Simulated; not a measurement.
# Calculations on CaPb$_{3}$

**1. Relaxation**

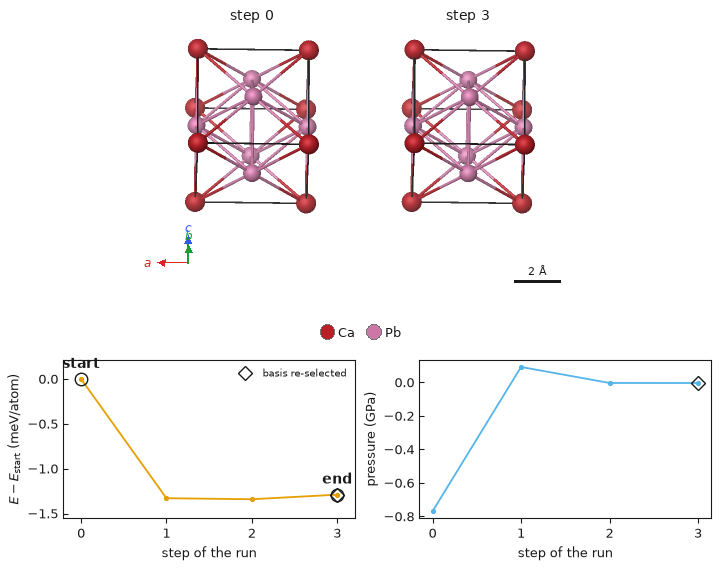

First and last geometry of a relaxation of solid CaPb3 (set up in Pm-3m), with the history of the run. Style: ball-and-stick. Shown: the cell of the calculation, from a free direction.

Computed with DFT PBEsol, scalar-relativistic, plane waves, PAW.

The input:
```yaml
crystal:
  lattice:
    - [4.891, 0.0, 0.0]
    - [0.0, 4.891, 0.0]
    - [0.0, 0.0, 4.891]
  atoms:
    - { symbol: Ca, position: [0.0, 0.0, 0.0] }
    - { symbol: Pb, position: [0.0, 0.5, 0.5] }
    - { symbol: Pb, position: [0.5, 0.0, 0.5] }
    - { symbol: Pb, position: [0.5, 0.5, 0.0] }
basis:
  ecutwfc: 420
kpoints:
  mp_grid: { grid: [10, 10, 10] }
hamiltonian:
  xc: pbesol
scf:
  occupations: { method: gaussian, width: 0.1 }
output:
  forces: true
  stress: true
  eigenvalues: true
  write_density: true
  write_potential: true
  elf: true
  volumetric_format: npy
relax:
  adjacent_minimum: "off"
  f_tol: 0.005
  max_steps: 80
  cell: { stress_tol: 0.05 }
```

Launched with:
```bash
dft run input.yaml --threads 1 --pin off --max-ram 2560MiB --backend cpu --events-out ev --progress --plain --runs-dir out
```

**Did the run converge, and what did it change?**

It converged. Over 2 accepted moves (3 points after the start) the energy falls by 1.3 meV per atom. All forces vanish by symmetry, so only the cell relaxes. Pressure: −0.77 GPa at the start and 0.00 GPa at the end. At 1 point the geometry stayed and the basis and grid were re-selected for the new cell (energy shift of 0.1 meV per atom at most each time). No atom moves by more than 0.005 Å relative to the cell. The volume changes by −1.8 %, with a = b = c 4.891 → 4.862 Å (−0.6 %). Near-neighbour distances that change, for instance: Ca1–Pb2 3.458 → 3.438 Å, Pb2–Pb3 3.458 → 3.438 Å. The space group stays Pm-3m (No. 221).

```tsv
step	E − E(0), meV/atom	pressure, GPa	volume, Å³/atom	note
0	0.00	-0.77	29.250	
1	-1.33	0.09	28.663	
2	-1.34	0.00	28.724	
3	-1.29	0.00	28.724	same geometry, new basis
```

**2. A change**

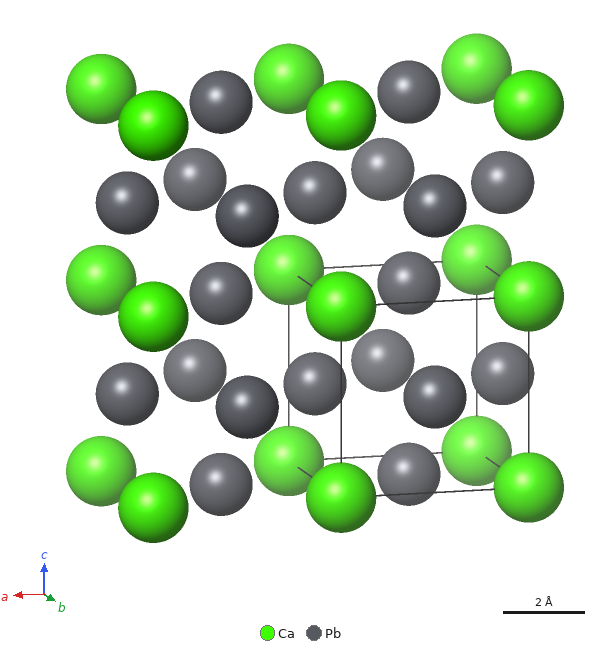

The starting point is crystalline CaPb₃ (set up in Pm-3m). Style: spheres-only. Shown: the cell of the calculation, repeated 2 × 1 × 2 with one cell outlined, from a free direction.

Theory: DFT PBEsol, scalar-relativistic, plane waves, PAW. Settings: plane-wave cutoff 420 eV; k-point mesh 12 × 12 × 12; occupations gaussian; smearing width 0.1 eV; no spin polarisation.

Now this is done to it. Shear of c along a, +8.0 %, is applied. Symmetry leaves the atoms no freedom, so this is a single point.

Question: What does the calculation give for the changed structure?

Answer: The energy rises by 14.2 meV per atom. Pressure: 0.0 GPa before, 0.3 GPa after. The principal stresses (compression positive) are 2.4 GPa along [1 0 −1], −0.1 GPa along b, −1.5 GPa along [1 0 1]. All forces vanish by symmetry. Among the bonded contacts that change: Ca–Pb 3.438 → 3.303 to 3.578 Å, Pb–Pb 3.438 → 3.303 to 3.578 Å. The space group (tolerance 0.01 Å) goes from Pm-3m (No. 221) to P2/m (No. 10).

Drawn alike, the variant:

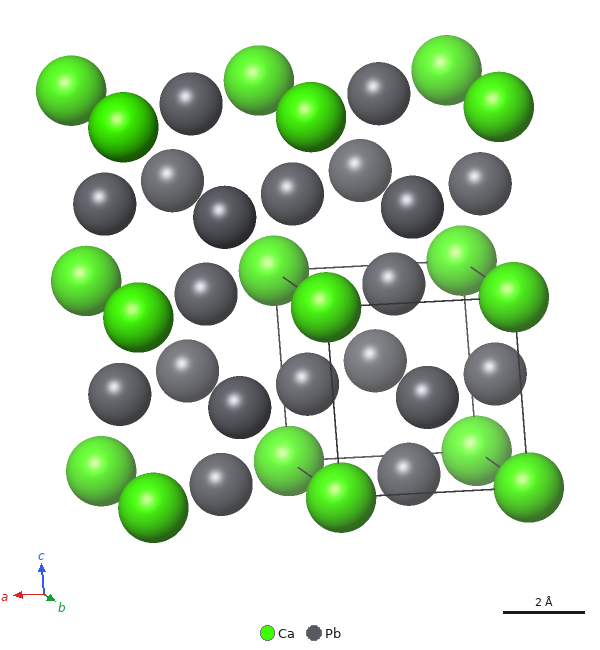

**3. Series**

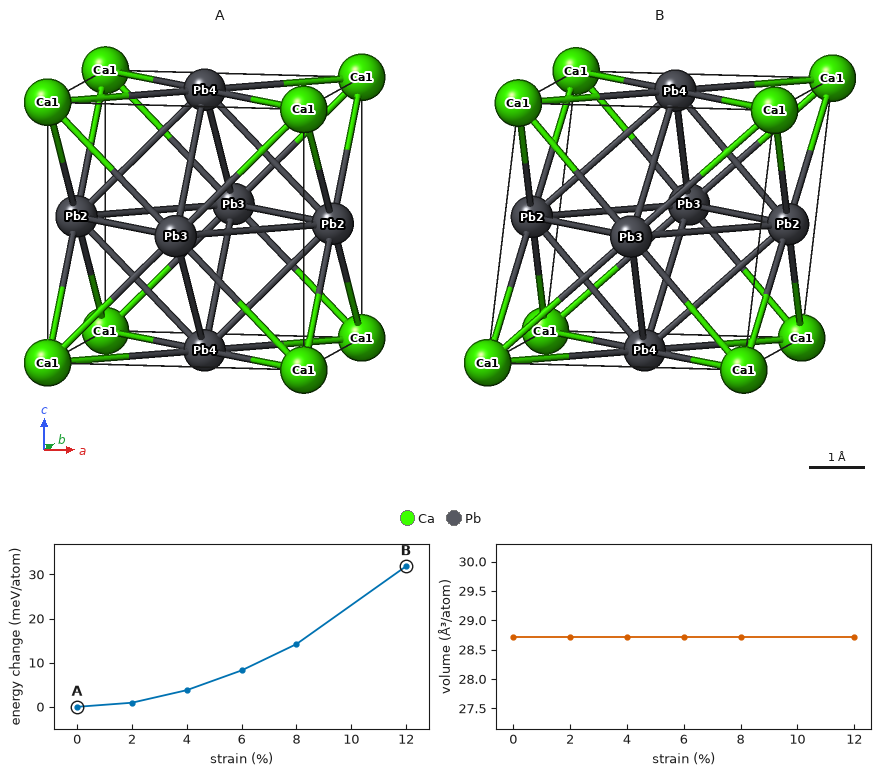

Members of a series of calculations on solid CaPb$_{3}$ (set up in Pm-3m), marked on the first curve. A ball-and-stick model of the cell of the calculation, seen slightly off an axis.

Computed with DFT PBEsol, scalar-relativistic, plane waves, PAW. Settings: plane-wave cutoff 420 eV; k-point mesh 12 × 12 × 12; occupations gaussian; smearing width 0.1 eV; no spin polarisation.

**Which kind of strain is it, and how does the structure respond?**

Shear of c along a, cell held, atoms relaxed. A (strain 0.0 %): energy change 0.0 meV/atom, volume 28.72 Å³ per atom. B (strain 12.0 %): energy change 31.9 meV/atom, volume 28.72 Å³ per atom. The rest compares A with B. The drawn cell changes at constant volume: a = b unchanged at 4.862 Å, c 4.862 → 4.896 Å (+0.7 %), β 90.0° → 83.2°. Some distances before and after: Ca–Pb 3.438 → 3.238 to 3.650 Å, Pb–Pb 3.438 → 3.238 to 3.650 Å.

Wall-clock times with 4 atoms in the input, where recorded: PBEsol cell relaxation, 42 s; PBEsol single point (6 runs), 14 to 84 s each. They ran on one thread of Arm Neoverse V2. The times give a sense of scale, and aren't a controlled comparison. The hosts were shared, and the program was a development build.
